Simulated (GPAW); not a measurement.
# TiPt (Pm-3m) in GPAW: equation of state with PBEsol

Aim: the equation of state of TiPt with PBEsol.

Everything below comes from runs of GPAW 26.7.0. Logs are shortened: lines on timing, memory, paths and dates and some standing lists are left out, and cuts for length are marked. The log counts tension as positive stress, the text compression.

## 1. Starting point

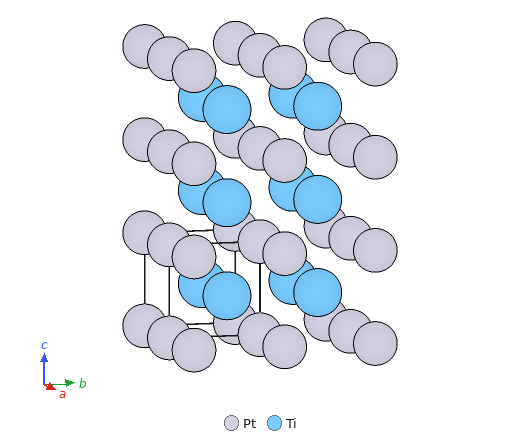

The structure, seen slightly off an axis (platinum light grey, titanium blue).

## 2. Equation of state, PBEsol

The input, run.py:

```python
from ase import Atoms
from ase.eos import EquationOfState
from ase.io import Trajectory
from ase.units import GPa
from gpaw import GPAW, PW, setup_paths

setup_paths.insert(0, '.')

atoms = Atoms(['Pt', 'Ti'],
              cell=[[3.192, 0.0, 0.0],
                    [0.0, 3.192, 0.0],
                    [0.0, 0.0, 3.192]],
              scaled_positions=[[0.0, 0.0, 0.0],
                                [0.5, 0.5, 0.5]],
              pbc=True)

traj = Trajectory('eos.traj', 'w')
volumes, energies = [], []
for x in [0.94, 0.96, 0.98, 1.0, 1.02, 1.04, 1.06]:
    a = atoms.copy()
    a.set_cell(atoms.cell * x**(1 / 3), scale_atoms=True)
    calc = GPAW(mode=PW(600),
                xc='PBEsol',
                kpts={'size': (8, 8, 8), 'gamma': True},
                occupations={'name': 'fermi-dirac', 'width': 0.05},
                nbands=27,
                convergence={'density': 1e-05, 'energy': 1e-05},
                maxiter=150,
                txt=f'eos-{x:.2f}.txt')
    a.calc = calc
    energies.append(a.get_potential_energy(force_consistent=True))
    volumes.append(a.get_volume())
    p = -a.get_stress()[:3].mean() / GPa
    calc.write(f'eos-{x:.2f}.gpw')
    traj.write(a)
    print(f'{x:.2f} {volumes[-1]:10.4f} A^3 {energies[-1]:14.6f} eV {p:9.3f} GPa', flush=True)

v0, e0, B = EquationOfState(volumes, energies, eos='birchmurnaghan').fit()
print(f'V0 = {v0:.4f} A^3, E0 = {e0:.6f} eV, B0 = {B / GPa:.2f} GPa')
```

Potentials or basis: PAW data sets generated in the run's folder for this functional, pw.

Started as:

```
gpaw-setup -f PBEsol Pt Ti
OMP_NUM_THREADS=1 python run.py
```

The log of the run:

```text
__  _  _
 | _ |_)|_||  |
 |__||  | ||/\| - 26.7.0

Input parameters:
  mode=PW(ecut=600.0),
  convergence={'density': 1e-05, 'energy': 1e-05},
  kpts=MonkhorstPack(size=(8, 8, 8), gamma=True),
  maxiter=150,
  nbands=27,
  occupations=Occupations(name='fermi-dirac', width=0.05),
  xc=XC(name='PBEsol')

Diagonalizing LCAO Hamiltonian
Converting LCAO to pw mode
   .-------.
  /|       |
 * |       |
 | |  Ti   |
 | .-------.
 |/       /
 Pt------*

Atoms  # Å, Bohr magnetons
|   | symbol |        x |        y |        z |    initial magnetic moments |
|---|--------|----------|----------|----------|-----------------------------|
| 0 |     Pt | 0.000000 | 0.000000 | 0.000000 | ( 0.0000,  0.0000,  0.0000) |
| 1 |     Ti | 1.563419 | 1.563419 | 1.563419 | ( 0.0000,  0.0000,  0.0000) |

Unit cell  # Å
| periodic |        x |        y |        z |  lengths |    angles |
|----------|----------|----------|----------|----------|-----------|
|      yes | 3.126839 | 0.000000 | 0.000000 | 3.126839 | 90.000000 |
|      yes | 0.000000 | 3.126839 | 0.000000 | 3.126839 | 90.000000 |
|      yes | 0.000000 | 0.000000 | 3.126839 | 3.126839 | 90.000000 |

Number of symmetries: 48
Symmetry operations  # r_c * U_cc + t_c -> r_c
|    | kind |            matrix            |
|----|------|------------------------------|
|  0 |  E   |  1, 0, 0,  0, 1, 0,  0, 0, 1 |
|  1 |  σ   |  1, 0, 0,  0, 1, 0,  0, 0,-1 |
|  2 |  σ   |  1, 0, 0,  0, 0, 1,  0, 1, 0 |
|  3 |  C4  |  1, 0, 0,  0, 0, 1,  0,-1, 0 |
|  4 |  C4  |  1, 0, 0,  0, 0,-1,  0, 1, 0 |
|  5 |  σ   |  1, 0, 0,  0, 0,-1,  0,-1, 0 |
|  6 |  σ   |  1, 0, 0,  0,-1, 0,  0, 0, 1 |
|  7 |  C2  |  1, 0, 0,  0,-1, 0,  0, 0,-1 |
|  8 |  σ   |  0, 1, 0,  1, 0, 0,  0, 0, 1 |
|  9 |  C2  |  0, 1, 0,  1, 0, 0,  0, 0,-1 |
| 10 |  C3  |  0, 1, 0,  0, 0, 1,  1, 0, 0 |
| 11 |  S6  |  0, 1, 0,  0, 0, 1, -1, 0, 0 |
| 12 |  S6  |  0, 1, 0,  0, 0,-1,  1, 0, 0 |
| 13 |  C3  |  0, 1, 0,  0, 0,-1, -1, 0, 0 |
| 14 |  C4  |  0, 1, 0, -1, 0, 0,  0, 0, 1 |
| 15 |  S4  |  0, 1, 0, -1, 0, 0,  0, 0,-1 |
| 16 |  C3  |  0, 0, 1,  1, 0, 0,  0, 1, 0 |
| 17 |  S6  |  0, 0, 1,  1, 0, 0,  0,-1, 0 |
| 18 |  σ   |  0, 0, 1,  0, 1, 0,  1, 0, 0 |
| 19 |  C4  |  0, 0, 1,  0, 1, 0, -1, 0, 0 |
| 20 |  C2  |  0, 0, 1,  0,-1, 0,  1, 0, 0 |
| 21 |  S4  |  0, 0, 1,  0,-1, 0, -1, 0, 0 |
| 22 |  S6  |  0, 0, 1, -1, 0, 0,  0, 1, 0 |
| 23 |  C3  |  0, 0, 1, -1, 0, 0,  0,-1, 0 |
| 24 |  S6  |  0, 0,-1,  1, 0, 0,  0, 1, 0 |
| 25 |  C3  |  0, 0,-1,  1, 0, 0,  0,-1, 0 |
| 26 |  C4  |  0, 0,-1,  0, 1, 0,  1, 0, 0 |
| 27 |  σ   |  0, 0,-1,  0, 1, 0, -1, 0, 0 |
| 28 |  S4  |  0, 0,-1,  0,-1, 0,  1, 0, 0 |
| 29 |  C2  |  0, 0,-1,  0,-1, 0, -1, 0, 0 |
| 30 |  C3  |  0, 0,-1, -1, 0, 0,  0, 1, 0 |
| 31 |  S6  |  0, 0,-1, -1, 0, 0,  0,-1, 0 |
| 32 |  C4  |  0,-1, 0,  1, 0, 0,  0, 0, 1 |
| 33 |  S4  |  0,-1, 0,  1, 0, 0,  0, 0,-1 |
| 34 |  S6  |  0,-1, 0,  0, 0, 1,  1, 0, 0 |
| 35 |  C3  |  0,-1, 0,  0, 0, 1, -1, 0, 0 |
| 36 |  C3  |  0,-1, 0,  0, 0,-1,  1, 0, 0 |
| 37 |  S6  |  0,-1, 0,  0, 0,-1, -1, 0, 0 |
| 38 |  σ   |  0,-1, 0, -1, 0, 0,  0, 0, 1 |
| 39 |  C2  |  0,-1, 0, -1, 0, 0,  0, 0,-1 |
| 40 |  σ   | -1, 0, 0,  0, 1, 0,  0, 0, 1 |
| 41 |  C2  | -1, 0, 0,  0, 1, 0,  0, 0,-1 |
| 42 |  C2  | -1, 0, 0,  0, 0, 1,  0, 1, 0 |
| 43 |  S4  | -1, 0, 0,  0, 0, 1,  0,-1, 0 |
| 44 |  S4  | -1, 0, 0,  0, 0,-1,  0, 1, 0 |
| 45 |  C2  | -1, 0, 0,  0, 0,-1,  0,-1, 0 |
| 46 |  C2  | -1, 0, 0,  0,-1, 0,  0, 0, 1 |
| 47 |  i   | -1, 0, 0,  0,-1, 0,  0, 0,-1 |

BZ-sampling:
  Number of BZ points: 512
  Number of IBZ points: 35

  Monkhorst-Pack size: [8, 8, 8]
  Monkhorst-Pack shift: [0.0625, 0.0625, 0.0625]

K-points  # in reciprocal-cell coordinates
|     |                                coordinates |     weight |
|-----|--------------------------------------------|------------|
|   0 | (  0.00000000,   0.00000000,   0.00000000) | 0.00195312 |
|   1 | (  0.12500000,   0.00000000,   0.00000000) | 0.01171875 |
|   2 | (  0.12500000,   0.12500000,   0.00000000) | 0.02343750 |
|   3 | (  0.12500000,   0.12500000,   0.12500000) | 0.01562500 |
|   4 | (  0.25000000,   0.00000000,   0.00000000) | 0.01171875 |
|   5 | (  0.25000000,   0.12500000,   0.00000000) | 0.04687500 |
|   6 | (  0.25000000,   0.12500000,   0.12500000) | 0.04687500 |
|   7 | (  0.25000000,   0.25000000,   0.00000000) | 0.02343750 |
|   8 | (  0.25000000,   0.25000000,   0.12500000) | 0.04687500 |
|   9 | (  0.25000000,   0.25000000,   0.25000000) | 0.01562500 |
| ... |                                            |            |
|  34 | (  0.50000000,   0.50000000,   0.50000000) | 0.00195312 |

Plane wave coefficients: 1064
Cutoff: 600.0 eV

Spin-components: 1 (collinear spins)
Bands:           27
Projectors:      12
Spin-degeneracy: 2
Datatype:        complex128

Parallelization:
  kpt:    1
  domain: 1
  band:   1

Density:
  Valence electrons: 28.0
  Components: 1
  Grid points: [18 18 18]
  Charge: 0.0  # |e|

Potential:
  Grid points: [18 18 18]

species:
  Pt:
    name:    Platinum
    Z:       78.0
    valence: 16
    core:    62
    charge:  0.0  # [|e|]
    compensation charges:
      type: gauss
      rc: 0.41  # [Å]
      lmax: 2
    cutoffs:
      filter: 2.26  # [Å]
      core: 2.26  # [Å]
    projectors
    | kind |    occ | energy [eV] | rcut [Å] |
    |------|--------|-------------|----------|
    |   6s |  1.000 |      -5.666 |    1.307 |
    |   5p |  6.000 |     -56.073 |    1.371 |
    |   6p |  0.000 |      -0.783 |    1.371 |
    |   5d |  9.000 |      -6.179 |    1.307 |
    |    s |        |      21.545 |    1.307 |
    |    d |        |      21.032 |    1.307 |

    Using partial waves for Pt as LCAO basis

  Ti:
    name:    Titanium
    Z:       22.0
    valence: 12
    core:    10
    charge:  0.0  # [|e|]
    compensation charges:
      type: gauss
      rc: 0.38  # [Å]
      lmax: 2
    cutoffs:
      filter: 2.23  # [Å]
      core: 1.02  # [Å]
    projectors
    | kind |    occ | energy [eV] | rcut [Å] |
    |------|--------|-------------|----------|
    |   3s |  2.000 |     -62.441 |    1.270 |
    |   4s |  2.000 |      -4.477 |    1.270 |
    |   3p |  6.000 |     -38.776 |    1.058 |
    |   4p |  0.000 |      -1.449 |    1.058 |
    |   3d |  2.000 |      -4.275 |    1.058 |
    |    d |        |      22.937 |    1.058 |

    Using partial waves for Ti as LCAO basis

Reference energy: -523433.338649  # eV

eigensolver:
  PPCG
  Converge bands: occupied
  niter=2

density mixing:
  MSR1-Mixer
  Pratt-step length: 0.05
  Maximum mixing coefficient: 0.75
  Old densities: 10
  SVD Regularization: 0.005
  Good broyden scale: 1.0
  Trust region scale: 1.0
  Backstep threshold: 4.0
  History deletion threshold: 6.0
  Fourier metric: weight=20.0, sigma=0.015

occupation numbers:
  Fermi-Dirac:
    width: 0.0500  # eV

poisson solver:
  ecut: 4800.0  # eV

xc functional:
  name: PBEsol with 2 nearest neighbor stencil

convergence criteria:
- Maximum integral of absolute [dens]ity change: 1e-05 electrons / valence electron
- Maximum [total energy] change in last 3 cyles: 1e-05 eV / valence electron
- Maximum integral of absolute [eigenst]ate change: 4e-08 eV^2 / valence electron
maximum number of iterations: 150

SCF iterations
|iter     | |      energy | eigst |  dens |
|---------|-|-------------|-------|-------|
|iter:   1| |  -17.462673 | +0.12 |       |
|iter:   2| |  -16.935223 | -2.44 | -1.07 |
|iter:   3| |  -16.184539 | -2.07 | -1.17 |
|iter:   4| |  -15.987121 | -2.33 | -1.50 |
|iter:   5| |  -15.981543 | -3.62 | -2.14 |
|iter:   6| |  -15.980323 | -3.26 | -2.35 |
|iter:   7| |  -15.980622 | -4.71 | -3.22 |
|iter:   8| |  -15.980697 | -5.01 | -3.47 |
|iter:   9| |  -15.980692c| -7.00 | -4.02 |
|iter:  10| |  -15.980687c| -7.28 | -4.36 |
|iter:  11| |  -15.980687c| -8.50c| -5.51c|

Converged in 11 steps
Energy contributions relative to reference atoms: (reference = -523433.338649)

Energy contributions:
  Kinetic:           0.847424
  Coulomb:          -3.532089
  Zero:             -0.446248
  External:          0.000000
  Xc:              -12.836191
  Entropy:          -0.027168
  Spinorbit:         0.000000
  ----------------------------
  Free energy:     -15.994271
  Extrapolated:    -15.980687

dipole moment: (-10.830090, -10.830090, -10.830090)  # |e|*Ang

Fermi level: 11.372
Eigenvalues  # (at kpt = [0.000, 0.000, 0.000])
| band index |      eig [eV] | occ [0-2] |
|------------|---------------|-----------|
|          0 |       -45.897 |     2.000 |
|        ... |               |           |
|          5 |       -22.169 |     2.000 |
|          6 |       -22.169 |     2.000 |
|          7 |         2.380 |     2.000 |
|          8 |         5.338 |     2.000 |
|          9 |         5.338 |     2.000 |
|         10 |         8.205 |     2.000 |
[... 8 lines left out ...]
|         19 |        19.127 |     0.000 |
|         20 |        19.127 |     0.000 |
|        ... |               |           |
|         26 |        28.531 |     0.000 |

No gap
No difference between direct/indirect transitions

Stress tensor  # eV/Ang^3
|         x |         y |         z |
|-----------|-----------|-----------|
| -0.017823 |  0.000000 |  0.000000 |
|  0.000000 | -0.017823 |  0.000000 |
|  0.000000 |  0.000000 | -0.017823 |

# Writing to eos-0.94.gpw (mode='')
```

Wall time 2.1 min (1 thread of Arm Neoverse V2, shared host); peak memory 0.23 GiB.

What came out:

```
Equilibrium volume                      : 15.54 Å³/atom
Bulk modulus                            : 202 GPa
Pressure derivative of the bulk modulus : 4.7 (rough: it moves with the points fitted)
```

Energy against volume, from the lowest point:
| volume (Å³/atom) | energy (meV/atom) |
| --- | --- |
| 15.286 | 2.50 |
| 15.611 | 0.00 |
| 15.936 | 5.86 |
| 16.261 | 19.24 |
| 16.587 | 39.05 |
| 16.912 | 64.66 |
| 17.237 | 95.59 |

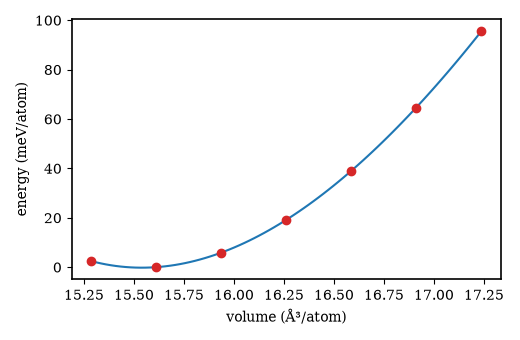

E(V) and its fit.

Spin-orbit coupling is left out, which matters for the levels of Pt.
